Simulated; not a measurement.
**Geometry relaxation, with input and output: MoS₂ (part 3 of 3)**

The same run, continued: MoS₂ (slab, 9 atoms in the cell); DFT PBEsol, scalar-relativistic, plane waves, PAW, no spin polarisation; cutoff 420 eV, 10×5×1 k-mesh, Gaussian smearing of 0.1 eV. The structure derives from an entry of the Crystallography Open Database. The input holds or restrains some coordinates. It belongs to a series of runs on one base structure; here: clean slab, lower half held.

Geometry of the input (Å; fractional positions):
```
3.1204  0.0000  0.0000
-1.5602  6.1523  0.0000
0.0000  0.0000  23.6598
S  0.8927  0.7854  0.3593
Mo 0.5322  0.0643  0.3870
S  0.1716  0.3432  0.4148
S  0.4249  0.8498  0.4722
Mo 0.0643  0.1286  0.5000
S  0.7037  0.4075  0.5278
S  0.9570  0.9141  0.5852
Mo 0.5965  0.1929  0.6130
S  0.2359  0.4718  0.6407
```

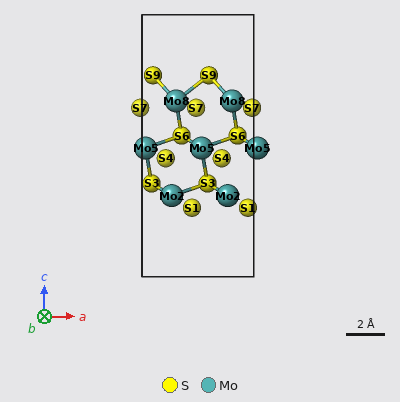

Fig. 1: The geometry at step 5 of the log (ball-and-stick view of the 2 × 1 repeat of the cell, with the vacuum cut short, along the b axis; atoms are numbered from 1 in the order of the input).

```
WARN: The output density's exchange-correlation potential varies sharply where the density is thin. Do not read a vacuum level from v_tot or v_xc, or from such a field of the output density. On a cell that repeats whose density bears no net charge and no dipole along the vacuum's axis use v_es (v_loc + v_h of the components); under efield.dipole_correction with no amplitude use v_es + v_field, which holds any external_charges[].barrier, or the levels of the report's work_function block, which leave it out; under a non-zero efield.amplitude the vacuum is tilted and has no level; on a cell that repeats and bears such a dipole with no correction it is tilted too, and efield.dipole_correction with no amplitude gives each side of its ramp a level where efield: is served; in a cell that repeats whose density bears a net charge (total_charge, or a fill off its count) it is curved and has none; of a slab under crystal.periodic whose density bears no net charge use v_es, which has a level on each side, short of where the two are joined; of another it falls or rises all the way out and has none; of a slab beside external_charges read slab_vacuum_level instead, which it has where they leave it neutral. The grid or the basis barely resolves most such structure, and the values can differ between equally converged runs; as a rule a tighter scf.convergence.dr2_threshold does not remove it. Where the density itself ripples (under the LDA too) a higher basis.ecutwfc lessens it. The files hold the spikes' plane waves up to the density's cutoff. Files: v_tot_of_output_density and the like, and their columns of v_z.tsv (output.write_potential); v_xc_of_output_density and the like, and their columns of v_comp_z.tsv (output.write_potential_components). Measured: with its Gaussian average of σ = 0.25 Å subtracted twice, the exchange-correlation potential is over 0.1 eV at 298 of the grid points where the equally averaged density (valence and model cores) is under 1e-3 e/Å³, and 0.276 eV at the most among them, at an averaged density of 9.8e-4 e/Å³. The input density's (outcome.potential() and, of a run that writes arrays, v_tot and v_xc) is over 0.1 eV, so measured, at 299 points of its own thin density, 0.276 eV at the most. See output.write_potential in the manual, Limitations
SCF converged after 7 iterations
Free energy (F): -20006.318679 eV
Harris-Foulkes:  -20006.318679 eV  (|F-HF|=1.88e-8)
Internal energy: -20006.294975 eV  (E = F + TS)
E sigma→0 (E₀):  -20006.306827 eV
Entropy (-TS):   -0.023704 eV (-2.634 meV/atom)
Fermi energy:    0.457168 eV
Dipole field:    D = -0.025949 V/Å  (p = -0.065135 e·Å, saw-weighted, corrected)
Work function:   Φ+ = 5.5842 eV   Φ− = 4.9703 eV
Levels:          The Fermi level and band energies are counted from a zero that moves with the ramp; work functions are not
--- Per-component energies (eV) ---
  E_band       = -1272.261248
  E_kinetic    = 1962.532970
  E_local      = -55197.786003  (includes V_loc(G=0)·N_el)
  E_nonlocal   = 606.846710
  E_hartree    = 26513.795181
  E_xc         = -1121.592411
  E_vxc        = -1206.392582  (∫ρ·V_xc dr)
  E_paw        = -12936.310704  (= ΣΔE_a)
  E_vpaw       = -465.057548  (= ΣTr[D̂ρ^β])
  E_aug_tail   = 0.000115  (compensation charges beyond the density's cutoff)
  E_efield     = 0.000845  (sawtooth field / dipole correction)
  E_vefield    = 0.005793  (∫n·V_field dr)
  E_ewald      = 20165.218728
  E_core_change = 0.999594  (= ΣΔE_core)
  E_smearing   = -0.023704  (= −TS)
  E_closure    = 0.000000  (closes the sum)
  Σ components = -20006.318679   (vs F -20006.318679, Δ=0.00e0)
--- Forces (eV/Å), atoms counted from 1 ---
  atom   1  S      0.00027804     1.48257904    -0.57549020
  atom   2  Mo    -0.00056266    -2.70777855     2.97776910
  atom   3  S      0.00006136     0.88972696    -1.29509404
  atom   4  S      0.00021765     0.32615521    -1.11901941
  atom   5  Mo    -0.00003672     0.00442028     0.00575374
  atom   6  S     -0.00002433     0.00316680     0.00728213
  atom   7  S      0.00000883     0.00272923     0.00113771
  atom   8  Mo     0.00006304    -0.00110606    -0.00324185
  atom   9  S     -0.00000468     0.00010379     0.00088601
  max |Σ_I F_I| component: 1.68e-5 eV/Å
--- Band table (eV; the first three rows and the last of 26) ---
  k-point 0: bands = ["-61.1316", "-60.9596", "-60.7763", "-35.4239", "-35.2705", "-35.1566", "-35.1355", "-35.1333", "-34.9263", "-34.9133", "-34.8827", "-34.8355", "-14.3149", "-13.2700", "-12.9824", "-12.9479", "-12.0175", "-11.8095", "-6.1859", "-5.7116", "-5.2270", "-4.8103", "-4.2432", "-3.7324", "-3.4025", "-3.3035", "-3.1039", "-3.0733", "-2.7899", "-2.1660", "-1.8011", "-1.5007", "-1.3200", "-1.2723", "-1.1389", "-0.9069", "-0.5121", "-0.3450", "-0.2134", "0.0420", "0.5999", "1.4824", "1.7299", "1.8554", "2.5227", "2.5432", "2.8009", "3.7039"]
  k-point 1: bands = ["-61.1316", "-60.9596", "-60.7763", "-35.4239", "-35.2705", "-35.1566", "-35.1355", "-35.1334", "-34.9263", "-34.9133", "-34.8827", "-34.8355", "-14.2284", "-13.2531", "-13.0594", "-12.9662", "-12.0496", "-11.8560", "-5.9364", "-5.8182", "-5.1480", "-4.6757", "-4.3001", "-3.7025", "-3.4017", "-3.2763", "-3.2451", "-3.0656", "-2.7780", "-2.2447", "-1.8640", "-1.6332", "-1.5478", "-1.3418", "-1.1688", "-0.5865", "-0.5436", "-0.3837", "-0.1469", "0.0950", "0.5497", "1.4782", "1.7549", "1.8131", "2.4851", "2.4985", "2.7534", "3.8195"]
  k-point 2: bands = ["-61.1316", "-60.9596", "-60.7763", "-35.4239", "-35.2705", "-35.1567", "-35.1355", "-35.1334", "-34.9263", "-34.9133", "-34.8827", "-34.8355", "-14.0248", "-13.4146", "-13.0797", "-12.9629", "-12.1185", "-11.9222", "-5.9600", "-5.3480", "-4.9981", "-4.6009", "-4.4096", "-3.7508", "-3.5044", "-3.3808", "-3.2310", "-3.0511", "-2.7585", "-2.5039", "-2.0237", "-1.6892", "-1.5791", "-1.3831", "-1.1736", "-0.6004", "-0.4897", "-0.4390", "-0.1062", "0.3080", "0.4785", "1.4074", "1.7536", "1.8122", "2.3512", "2.4646", "2.7056", "3.9910"]
  k-point 25: bands = ["-61.1066", "-60.9337", "-60.7533", "-35.4605", "-35.3884", "-35.2457", "-35.2405", "-35.1183", "-35.1059", "-35.0297", "-34.9265", "-34.8669", "-12.8066", "-12.5712", "-12.3477", "-12.1990", "-11.3925", "-11.3523", "-6.2260", "-6.0841", "-5.3390", "-5.0304", "-4.6465", "-4.2153", "-4.0644", "-3.9021", "-3.7193", "-3.6121", "-3.3391", "-3.1132", "-2.9668", "-2.6801", "-2.4400", "-2.0813", "-1.7647", "-1.3400", "-0.6370", "-0.1126", "0.8095", "1.0589", "1.2144", "1.7494", "2.1258", "2.3512", "2.4468", "2.5994", "2.7681", "3.3928"]
--- Relaxed structure (9 steps of the walk, 9 accepted, 0 SCFs on fresh bases) ---
  F+E_penalty+E_count = -20006.31867920 eV   max|allowed force component| = 7.282e-3 eV/Å
  atoms:
    - { symbol: S, position: [0.8927216587, 0.7854433174000001, 0.359259446] }
    - { symbol: Mo, position: [0.53215539295, 0.0643107859, 0.3870137636] }
    - { symbol: S, position: [0.17158912715000002, 0.3431782543000001, 0.4147680811] }
    - { symbol: S, position: [0.4248770516, 0.8497541032000001, 0.47224568240000003] }
    - { symbol: Mo, position: [0.0634283179413388, 0.12684293146296396, 0.4945845093275789] }
    - { symbol: S, position: [0.7047428114847172, 0.4094654124439709, 0.5272961239978591] }
    - { symbol: S, position: [0.9628665561047994, 0.925740552615598, 0.5868775468791376] }
    - { symbol: Mo, position: [0.6028601597903914, 0.20572210301770452, 0.6060976484974925] }
    - { symbol: S, position: [0.17301608780702787, 0.3460381127694995, 0.6693763597501302] }
```

### Trajectory as extended XYZ (Å, eV, eV/Å), 9 frames, from step=1 to step=9
```
9
Lattice="3.1204 0.0000 0.0000 -1.5602 6.1523 0.0000 0.0000 0.0000 23.6598" Properties=species:S:1:pos:R:3:forces:R:3 step=1 energy=-20005.15930
S     1.5602    4.8323    8.5000   -0.0001   1.6134  -0.4956
Mo    1.5602    0.3957    9.1567    0.0006  -2.4924   2.6821
S     0.0000    2.1113    9.8133   -0.0002   0.1042  -0.8624
S     0.0000    5.2280   11.1732   -0.0003   0.6468  -1.0333
Mo    0.0000    0.7913   11.8299    0.0000   0.0000   0.0000
S     1.5602    2.5070   12.4866    0.0003  -0.6468   1.0333
S     1.5602    5.6236   13.8465    0.0002  -0.1042   0.8624
Mo    1.5602    1.1870   14.5031   -0.0006   2.4924  -2.6821
S     0.0000    2.9027   15.1598    0.0001  -1.6134   0.4956
9
Lattice="3.1204 0.0000 0.0000 -1.5602 6.1523 0.0000 0.0000 0.0000 23.6598" Properties=species:S:1:pos:R:3:forces:R:3 step=2 energy=-20005.84902
S     1.5602    4.8323    8.5000    0.0000   1.6635  -0.5763
Mo    1.5602    0.3957    9.1567    0.0003  -2.6251   2.8311
S     0.0000    2.1113    9.8133   -0.0001   0.2254  -0.9175
S     0.0000    5.2280   11.1732   -0.0001   0.7988  -0.8697
Mo    0.0000    0.7895   11.8378    0.0000  -0.3925  -0.3454
S     1.5602    2.5214   12.4634   -0.0001   0.1452  -0.1200
S     1.5602    5.6386   13.8957    0.0000   0.3987   0.5334
Mo    1.5602    1.2814   14.3328    0.0000   0.6216  -1.1293
S     0.0000    2.8084   15.2287    0.0000  -0.8379   0.5976
9
Lattice="3.1204 0.0000 0.0000 -1.5602 6.1523 0.0000 0.0000 0.0000 23.6598" Properties=species:S:1:pos:R:3:forces:R:3 step=3 energy=-20006.12927
S     1.5602    4.8323    8.5000    0.0000   1.6649  -0.6533
Mo    1.5602    0.3957    9.1567    0.0002  -2.7004   3.0279
S     0.0000    2.1113    9.8133   -0.0001   0.2957  -1.2075
S     0.0000    5.2280   11.1732   -0.0001   0.4301  -0.9150
Mo    0.0000    0.7631   11.7980   -0.0001   0.1111  -0.6560
S     1.5602    2.5514   12.3590    0.0001   0.3157  -0.3888
S     1.5602    5.7128   13.9463    0.0000   0.2466  -0.0396
Mo    1.5602    1.3548   14.2016    0.0000   0.2458   0.8934
S     0.0000    2.6840   15.3788   -0.0001  -0.6103  -0.0595
9
Lattice="3.1204 0.0000 0.0000 -1.5602 6.1523 0.0000 0.0000 0.0000 23.6598" Properties=species:S:1:pos:R:3:forces:R:3 step=4 energy=-20006.21325
S     1.5602    4.8323    8.5000    0.0000   1.6395  -0.6424
Mo    1.5602    0.3957    9.1567    0.0003  -2.7001   3.0950
S     0.0000    2.1113    9.8133   -0.0001   0.4853  -1.3213
S     0.0000    5.2280   11.1732   -0.0001   0.5756  -0.9669
Mo    0.0000    0.7803   11.7756   -0.0001   0.0666  -0.6993
S     1.5602    2.5789   12.3850    0.0001   0.0068  -0.2427
S     1.5602    5.7083   13.8934    0.0000   0.0965   0.1345
Mo    1.5602    1.3314   14.2124    0.0000   0.0977   0.5859
S     0.0000    2.5205   15.4939    0.0000  -0.2671   0.0588
9
Lattice="3.1204 0.0000 0.0000 -1.5602 6.1523 0.0000 0.0000 0.0000 23.6598" Properties=species:S:1:pos:R:3:forces:R:3 step=5 energy=-20006.29111
S     1.5602    4.8323    8.5000    0.0000   1.5524  -0.6082
Mo    1.5602    0.3957    9.1567    0.0000  -2.7371   3.0450
S     0.0000    2.1113    9.8133    0.0000   0.7281  -1.3575
S     0.0000    5.2280   11.1732   -0.0001   0.3922  -1.0457
Mo    0.0000    0.7774   11.7251    0.0001   0.1221  -0.2426
S     1.5602    2.5571   12.4018   -0.0001   0.0280  -0.0554
S     1.5602    5.7494   13.9046   -0.0001   0.0327   0.0814
Mo    1.5602    1.3535   14.2738    0.0002   0.1334   0.2767
S     0.0000    2.4158   15.6594    0.0000  -0.2507  -0.0943
9
Lattice="3.1204 0.0000 0.0000 -1.5602 6.1523 0.0000 0.0000 0.0000 23.6598" Properties=species:S:1:pos:R:3:forces:R:3 step=6 energy=-20006.31367
S     1.5602    4.8323    8.5000    0.0002   1.4821  -0.5824
Mo    1.5602    0.3957    9.1567   -0.0005  -2.7223   2.9529
S     0.0000    2.1113    9.8133    0.0000   0.9337  -1.4422
S     0.0000    5.2280   11.1732    0.0000   0.3615  -1.0912
Mo    0.0000    0.7836   11.6922    0.0003   0.0199   0.1392
S     1.5602    2.5474   12.4302    0.0000  -0.0071  -0.0456
S     1.5602    5.7492   13.9057   -0.0001   0.0162  -0.0395
Mo    1.5602    1.3359   14.3102    0.0001  -0.0777   0.0794
S     0.0000    2.2584   15.7710    0.0000  -0.0062   0.0289
9
Lattice="3.1204 0.0000 0.0000 -1.5602 6.1523 0.0000 0.0000 0.0000 23.6598" Properties=species:S:1:pos:R:3:forces:R:3 step=7 energy=-20006.31621
S     1.5602    4.8323    8.5000    0.0003   1.4937  -0.5680
Mo    1.5602    0.3957    9.1567   -0.0005  -2.7063   2.9954
S     0.0000    2.1113    9.8133    0.0001   0.8670  -1.2615
S     0.0000    5.2280   11.1732    0.0005   0.3996  -1.0839
Mo    0.0001    0.7851   11.7131   -0.0007  -0.0605  -0.1847
S     1.5602    2.5190   12.4747    0.0001   0.0821   0.0575
S     1.5602    5.7098   13.8784    0.0002  -0.0686   0.1171
Mo    1.5602    1.2763   14.3477    0.0000   0.0101  -0.0302
S     0.0000    2.1339   15.8515    0.0000  -0.0172  -0.0417
9
Lattice="3.1204 0.0000 0.0000 -1.5602 6.1523 0.0000 0.0000 0.0000 23.6598" Properties=species:S:1:pos:R:3:forces:R:3 step=8 energy=-20006.31836
S     1.5602    4.8323    8.5000    0.0003   1.4872  -0.5749
Mo    1.5602    0.3957    9.1567   -0.0005  -2.7118   2.9869
S     0.0000    2.1113    9.8133    0.0000   0.8824  -1.2641
S     0.0000    5.2280   11.1732    0.0002   0.3499  -1.1119
Mo    0.0000    0.7815   11.7046    0.0002  -0.0222  -0.0016
S     1.5602    2.5182   12.4857   -0.0001  -0.0057  -0.0359
S     1.5602    5.6873   13.8884   -0.0002  -0.0135  -0.0398
Mo    1.5602    1.2547   14.3419    0.0001   0.0459   0.0509
S     0.0000    2.1200   15.8395    0.0000  -0.0124  -0.0097
9
Lattice="3.1204 0.0000 0.0000 -1.5602 6.1523 0.0000 0.0000 0.0000 23.6598" Properties=species:S:1:pos:R:3:forces:R:3 step=9 energy=-20006.31868
S     1.5602    4.8323    8.5000    0.0003   1.4826  -0.5755
Mo    1.5602    0.3957    9.1567   -0.0006  -2.7078   2.9778
S     0.0000    2.1113    9.8133    0.0001   0.8897  -1.2951
S     0.0000    5.2280   11.1732    0.0002   0.3262  -1.1190
Mo    0.0000    0.7804   11.7018    0.0000   0.0044   0.0058
S     1.5602    2.5192   12.4757    0.0000   0.0032   0.0073
S     1.5602    5.6955   13.8854    0.0000   0.0027   0.0011
Mo    1.5602    1.2657   14.3401    0.0001  -0.0011  -0.0032
S     0.0000    2.1289   15.8373    0.0000   0.0001   0.0009
```

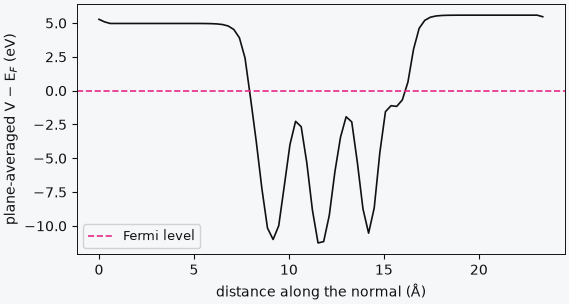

Fig. 2: Plane average of the electrostatic potential energy of an electron across the cell, from the Fermi level. The vacuum level lies 5.58 eV above the Fermi level on the upper side and 4.97 eV on the lower.

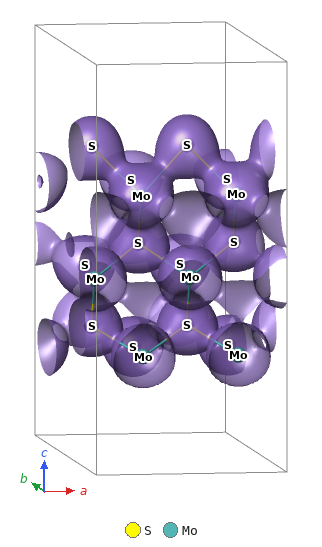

Fig. 3: Isosurface of the valence charge density (pseudo) at 0.5 e/Å³ (purple), seen slightly off an axis. Sticks mark near contacts. At this value the density is joined into chains; it holds about 70 % of the electrons treated as valence (semicore included). On the grid the lowest density along these lines, outside the cores, is 0.82 e/Å³ (Mo–S, 2.25 Å), 0.69 e/Å³ (Mo–S, 2.31 Å), 0.64 e/Å³ (Mo–S, 2.37 Å) and 0.59 e/Å³ (Mo–S, 2.41 Å). In a PAW calculation such maps are meaningful between the atoms, not at the nuclei.

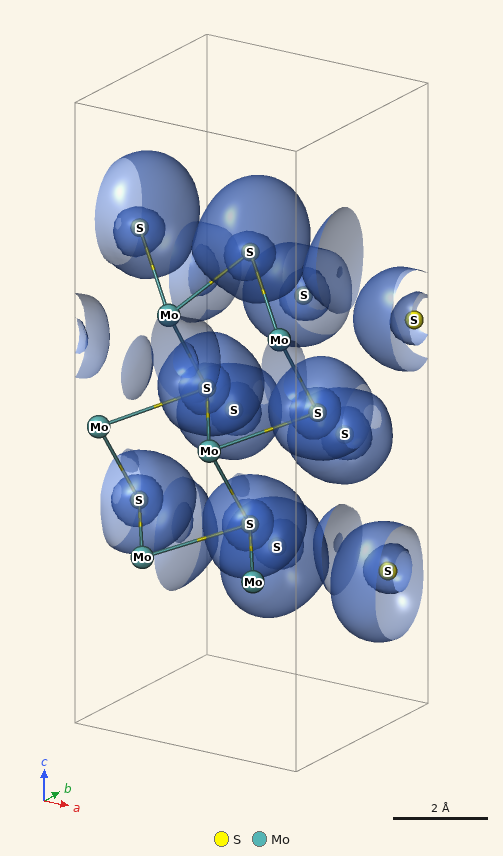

Fig. 4: Isosurface of the ELF at 0.7 (blue), seen at an oblique angle. Only the valence region is drawn (cores and ρ < 0.01 e/Å³ removed). Sticks mark near contacts. Profiles from the grid: Mo–S (2.25 Å): the ELF is about 0.50 at the midpoint. Mo–S (2.31 Å): the ELF is about 0.40 at the midpoint.

### Summary

| quantity | value |
| --- | --- |
| outcome | converged under the restraints of the input |
| electrons treated | 78 |
| free energy | −20006.3187 eV |
| work function, top face | 5.58 eV |
| work function, bottom face | 4.97 eV |
| Fermi energy | 0.457 eV |
| gap on the k-point mesh | none (metallic) |
| final volume | 454.21 Å³ |
| work function (upper face) | 5.58 eV |
| largest force (length of the vector) at the end, held atoms and coordinates included | 4.025 eV/Å |
| wall time | 2 min (CPU time 7.9 min) |
| peak memory | 1.1 GiB |

### Remarks

The program warns: the k-point mesh lowers the symmetry that the run can use; the exchange-correlation potential is rough where the density is thin.
